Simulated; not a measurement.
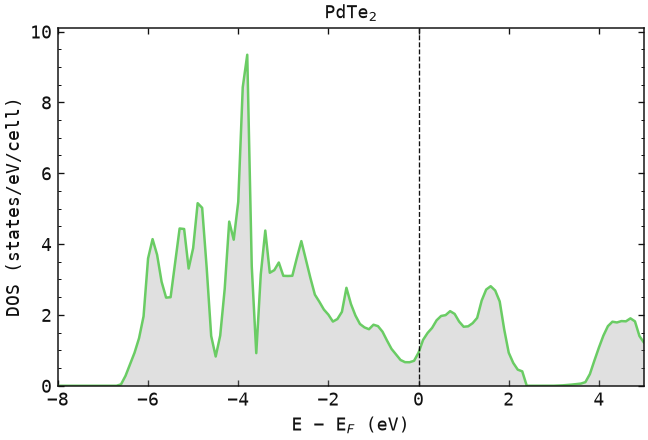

Density of states. Energies are counted from the Fermi level.

Structure: CdI2-type PdTe2, space group P-3m1 (No. 164), 3 atoms in the cell; a = 4.037 Å, c = 5.126 Å (hexagonal axes).

Method: PBEsol, all-electron LAPW, no spin polarisation, no spin-orbit coupling, 8×8×5 k mesh in the self-consistent step, Fermi-Dirac smearing of 0.05 eV.

What is the density of states at the Fermi level?

It is a metal. The density of states is about 0.97 per eV and cell at the Fermi level (mean within 0.1 eV) and changes fast nearby: within 0.3 eV it runs from 0.66 to 1.6 per eV and cell.

The density of states comes from the program's own step for it, whose mesh and broadening can differ from those of the self-consistent step. The cell's inner coordinates are idealised or old. Spin-orbit coupling is left out, which matters for Te. The k mesh is thin for a metal, so its Fermi level is uncertain.

The run behind this (3 atoms in its input) took 45 s of wall time on 2 threads of Intel Xeon at 2.5 GHz (Skylake/Cascade Lake), with a peak memory of 0.48 GiB. The host was shared, and the program was a development build.
